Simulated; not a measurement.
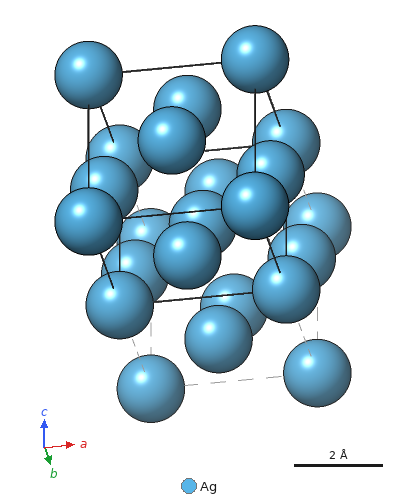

View from a general direction, drawn as a spheres-only model. 1×2×1 cells are drawn; the solid outline is the conventional unit cell. Cell: a = 3.882 Å, b = 3.882 Å, c = 3.882 Å, α = 90.00°, β = 90.00°, γ = 90.00°.

Summary of the structure:

The element is silver. It is face-centred cubic, space group Fm-3m (No. 225). This arrangement goes by the name face-centred cubic (Cu type). The cell holds four atoms. The coordination shell of Ag holds twelve Ag in a cuboctahedral arrangement at about 2.7 Å.

Its origin is a structure as deposited in the Crystallography Open Database. The cell was then strained or its atoms displaced on purpose. It went into a calculation with the program.

At this level of theory the run's own cell isn't at rest (compressed, at 28 GPa), so its distances can differ from those at equilibrium, the more so the softer the solid.

The r2SCAN single point behind this took 9.2 s of wall time on one thread of AMD EPYC 7R43 (Zen 3), with a peak memory of 0.45 GiB. The host was shared, and the program was a development build.
